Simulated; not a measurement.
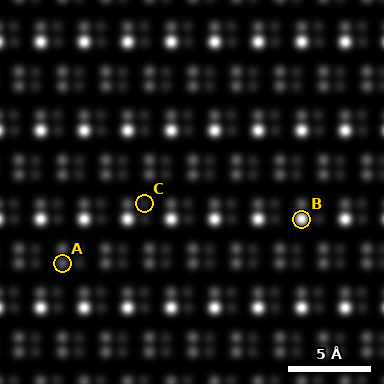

HAADF-like image of Al₃GaN₄ (Pm, No. 6) along [110]. The image is simulated as a sum over atoms of Z^1.6, blurred by a 0.58 Å probe (no channelling). The display is stretched by a gamma of 0.8; percentages refer to the linear signal. Structure: coordinates from a relaxation with the program, DFT PBE, scalar-relativistic, plane waves, PAW.

```cif
data_structure
_symmetry_space_group_name_H-M 'Pm'
_symmetry_Int_Tables_number 6
_cell_length_a 5.0830
_cell_length_b 3.1511
_cell_length_c 5.4554
_cell_angle_alpha 90.000
_cell_angle_beta 90.040
_cell_angle_gamma 90.000
_cell_volume 87.38
loop_
_atom_site_label
_atom_site_type_symbol
_atom_site_symmetry_multiplicity
_atom_site_Wyckoff_symbol
_atom_site_fract_x
_atom_site_fract_y
_atom_site_fract_z
_atom_site_occupancy
Al1 Al 1 b 0.50017 0.50000 0.16730 1
Al2 Al 1 b 0.00064 0.50000 0.83503 1
Al3 Al 1 a 0.00095 0.00000 0.33148 1
Ga1 Ga 1 a 0.49941 0.00000 0.66622 1
N1 N 1 a 0.11009 0.00000 0.66627 1
N2 N 1 b 0.12284 0.50000 0.16717 1
N3 N 1 b 0.62584 0.50000 0.84125 1
N4 N 1 a 0.62367 0.00000 0.32528 1
```

Assign the marked columns.

A: Al (1 Al per 5.98 Å along the beam; about 25 % of the brightest peak). B: Ga (1 Ga per 5.98 Å along the beam; the brightest kind). C: N (1 N per 5.98 Å along the beam; about 10 % of the brightest peak). Brightness is counted from the darkest point of the image.

The PBE cell relaxation behind this (8 atoms in its input) needed 72 s on one thread of Arm Neoverse V2, with a peak memory of 0.42 GiB. The command was `dft run input.yaml --threads 1 --pin off --max-ram 2560MiB --backend cpu --events-out ev --progress --plain --runs-dir out`. The host was shared, and the program was a development build.
